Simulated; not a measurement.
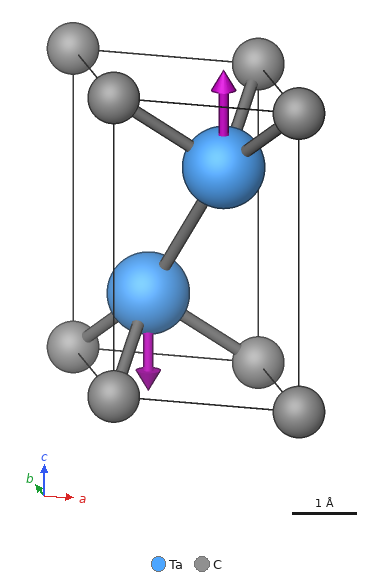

Normal modes of solid Ta₂C, space group P-3m1 (No. 164), at the zone centre. The optical levels lie at 130 (×2), 220, 655, 674 (×2) cm⁻¹. One mode is drawn. Displacements are drawn as purple arrows; their common scale and sign are arbitrary. Style: ball-and-stick. Shown: the cell of the calculation, slightly off an axis.

These are results of DFT LDA, scalar-relativistic, plane waves, PAW, not measurements. Settings: plane-wave cutoff 420 eV; k-point mesh 18 × 18 × 8; occupations fermi dirac; smearing width 0.15 eV; no spin polarisation.

The frequencies depend somewhat on the k-mesh and the smearing.

Q: To which level does it belong?

A: The level at 220 cm⁻¹. This is the A₁g mode, optical level 2 of 4, counted from below, Raman-active by symmetry. The C atoms stay at rest; all motion is along c; atoms of one kind move against one another, with no net shift of their sublattice.

Time and hardware: a run of the LDA phonon calculation behind this took 3 min of wall time on one thread of Intel Xeon Platinum 8488C (Sapphire Rapids), with a peak memory of 1.8 GiB. The host was shared with other jobs. The program was a development build.
